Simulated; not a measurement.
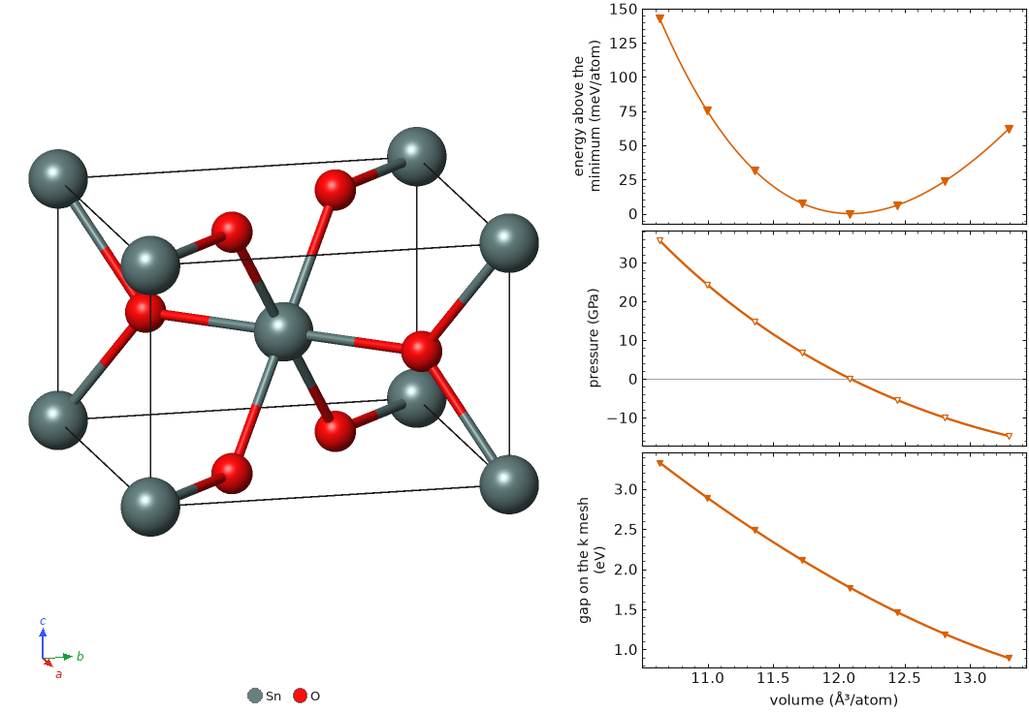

**Figure.** Energy above the minimum, pressure and gap on the k mesh against volume for SnO₂, space group P4_2/mnm (No. 136). The conventional cell is drawn beside the plot.

A third-order Birch–Murnaghan fit gives V0 = 12.09 Å³/atom, B0 = 201 GPa and B′ = 5.2. The energy above the minimum is 142.8 meV/atom at volume 10.634 Å³/atom and 61.8 meV/atom at 13.292 Å³/atom; the lowest computed point is at volume 12.084 Å³/atom (−0.1 meV/atom). The pressure falls from 35.68 GPa at volume 10.634 Å³/atom to −14.72 GPa at 13.292 Å³/atom, and changes sign near 12.09 Å³/atom. The gap on the k mesh stays open and runs from 3.329 eV at volume 10.634 Å³/atom to 0.893 eV at 13.292 Å³/atom.

Calculation: third-order Birch-Murnaghan fit to density functional energies at scaled volumes of the given relaxed cell, shape and atoms relaxed at each volume (as far as symmetry leaves them free); energies count from the fitted minimum; plane waves with PAW datasets, Γ-centred k mesh. Level: r2SCAN, no spin polarisation.

- wave cutoff: 500 eV
- k mesh: 6×6×6
- occupations: Gaussian
- smearing width: 0.02 eV

Cell as given: a = 5.736 Å, b = 5.736 Å, c = 5.736 Å, α = 112.16°, β = 108.14°, γ = 108.14°; 12 atoms.

Note: structure snapped to symmetry.

Wall time of the runs with 12 atoms in the input, where recorded: r2SCAN fixed-volume relaxation (7 runs), 67 s to 2.1 min each; r2SCAN cell relaxation, 2.2 min. They ran on 2 threads of Arm Neoverse V2. This isn't a like-for-like benchmark. The hosts were shared, and the program was a development build.
